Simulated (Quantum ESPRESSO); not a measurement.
## Relaxation of cell and atoms, with input and output: Sb

- system: Sb (Pm-3m, 1 atom in the cell)
- method: Kohn-Sham DFT of a periodic cell, PBEsol with rVV10, GBRV 1.5 PBEsol, no spin polarisation (Quantum ESPRESSO 7.5)

The structure derives from an entry of the Crystallography Open Database.

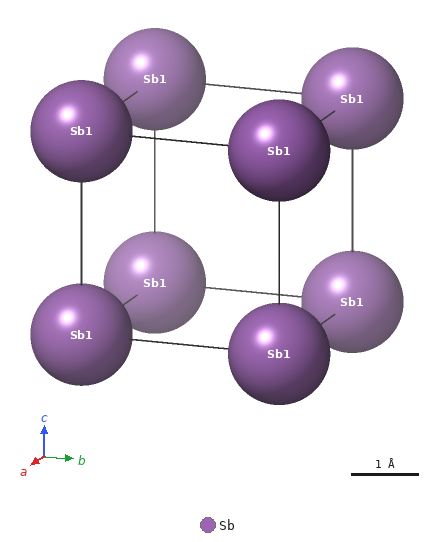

The structure as given in the input (spheres-only view of the cell of the calculation, seen slightly off an axis; atoms are numbered from 1 in the order of the input). An atom can appear more than once, as a periodic image.

**Input**
```python
import numpy as np
from ase.calculators.espresso import Espresso, EspressoProfile
from ase.io import read

atoms = read('POSCAR')

input_data = {
    'control': {'calculation': 'scf', 'prefix': 'pwscf', 'outdir': './tmp', 'tprnfor': True, 'tstress': True, 'disk_io': 'low'},
    'system': {'ecutwfc': 45.0, 'ecutrho': 360.0, 'nbnd': 13, 'input_dft': 'sla+pw+psx+psc+vv10', 'occupations': 'smearing', 'smearing': 'fd', 'degauss': 0.00367493},
    'electrons': {'conv_thr': 2e-10, 'electron_maxstep': 120, 'mixing_beta': 0.5},
}
pseudopotentials = {'Sb': 'sb_pbesol_v1.4.uspp.F.UPF'}
profile = EspressoProfile(command='mpirun -n 2 pw.x -nk 2', pseudo_dir='pseudo')
dft = Espresso(profile=profile, input_data=input_data, pseudopotentials=pseudopotentials, kpts=(8, 8, 8), koffset=(0, 0, 0))
atoms.calc = dft

from ase.optimize import FIRE
from ase.filters import FrechetCellFilter
done = FIRE(FrechetCellFilter(atoms), trajectory='opt.traj').run(fmax=0.02, steps=30)
print('converged', done)
print('cell (A)', np.round(atoms.cell.cellpar(), 5))
print(f'energy {atoms.get_potential_energy():.8f} eV')
print('forces (eV/A)')
print(np.round(atoms.get_forces(), 6))
print('stress (eV/A^3, Voigt)')
print(np.round(atoms.get_stress(), 8))
print(f'Fermi level {dft.get_fermi_level():.4f} eV')
```

**File POSCAR**
```
Sb
1.0
    3.1600000000      0.0000000000      0.0000000000
    0.0000000000      3.1600000000      0.0000000000
    0.0000000000      0.0000000000      3.1600000000
Sb
1
Direct
    0.0000000000      0.0000000000      0.0000000000
```

Hardware: 2 threads of Arm Neoverse V2, 24 GiB of memory available, shared host.

Command:
```bash
OMP_NUM_THREADS=1 python run.py
```

**Output**
```
Step          Energy          fmax
FIRE:    0    -2509.670003        1.306840
FIRE:    1    -2509.712385        0.929375
FIRE:    2    -2509.747511        0.186444
FIRE:    3    -2509.725058        0.720069
FIRE:    4    -2509.729068        0.651998
FIRE:    5    -2509.735571        0.522490
FIRE:    6    -2509.742350        0.343145
FIRE:    7    -2509.747065        0.132342
FIRE:    8    -2509.748262        0.086374
FIRE:    9    -2509.748259        0.084758
FIRE:   10    -2509.748285        0.080857
FIRE:   11    -2509.748279        0.074986
FIRE:   12    -2509.748297        0.067226
FIRE:   13    -2509.748343        0.058258
FIRE:   14    -2509.748323        0.047597
FIRE:   15    -2509.748297        0.036771
FIRE:   16    -2509.748268        0.022207
FIRE:   17    -2509.748241        0.006931
converged True
cell (A) [ 3.03507  3.03507  3.03507 90.      90.      90.     ]
energy -2509.74824082 eV
forces (eV/A)
[[0. 0. 0.]]
stress (eV/A^3, Voigt)
[ 0.0002479  0.0002479  0.0002479 -0.        -0.        -0.       ]
Fermi level 10.8903 eV
```

**Summary**

| quantity | value |
| --- | --- |
| outcome | converged |
| space group (tolerance 0.01 Å) | Pm-3m (221) |
| electrons treated | 15 |
| free energy | −2509.7485 eV |
| Fermi energy | 10.890 eV |
| gap on the k-point mesh | none (metallic) |
| pressure | −0.04 GPa |
| final volume | 27.96 Å³ |
| largest force (length of the vector) at the end | under 0.001 eV/Å |
| final cell | a = 3.035 Å, b = 3.035 Å, c = 3.035 Å, α = 90.00°, β = 90.00°, γ = 90.00° |
| wall time | 91 s (CPU time 3 min) |
| peak memory | 0.2 GiB |

**Remarks**

Further notes kept with the run: rVV10 parameter b fitted to another functional. Points of doubt noted for this run: rvv10 parameter b fitted to another functional.
